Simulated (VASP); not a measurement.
Consider AgCl.

```yaml
crystal:
  lattice:
    - [3.41093, 0.00000, 0.00000]
    - [0.00000, 3.41093, 0.00000]
    - [0.00000, 0.00000, 3.41093]
  atoms:
    - { symbol: Ag, position: [0.00000, 0.00000, 0.00000] }
    - { symbol: Cl, position: [0.50000, 0.50000, 0.50000] }
```

Space group Pm-3m; a structure from a database of computed crystals, not necessarily the ambient phase; computed pressure about −4 GPa in this cell.

Method: VASP 6.6.1, Kohn-Sham DFT of a periodic cell, PBEsol, VASP PAW PBE potentials, recommended.

Q: Predict the valence pseudo-density and electron localisation function between the atoms.

A: Ag–Cl (2.95 Å): ρ is about 0.16 e/Å³ halfway; the ELF peaks at about 0.85 in the valence shell of Cl, 0.8 Å from its nucleus, and drops to about 0.10 between the two atoms (no shared electron pair shows on this line).

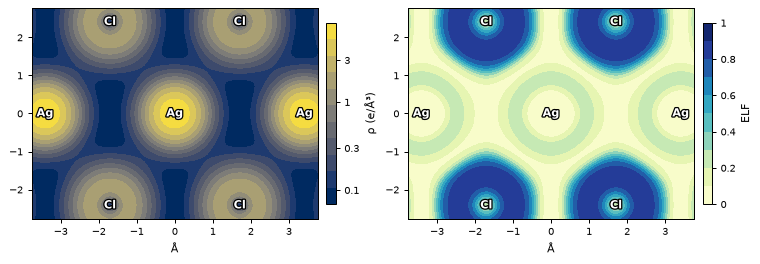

Computed valence pseudo-density and electron localisation function on the (101̄) plane of the conventional cell, in this order. 

Core electrons are frozen (PAW), and the valence fields are smoothed inside the atomic spheres.

The PBEsol single point behind this (2 atoms in its input) needed 3.8 s (wall time) on one MPI rank of Intel Xeon 6975P-C (Granite Rapids). Launch command: `mpirun -np 1 vasp_std > vasp.out`. The host was shared with other jobs.
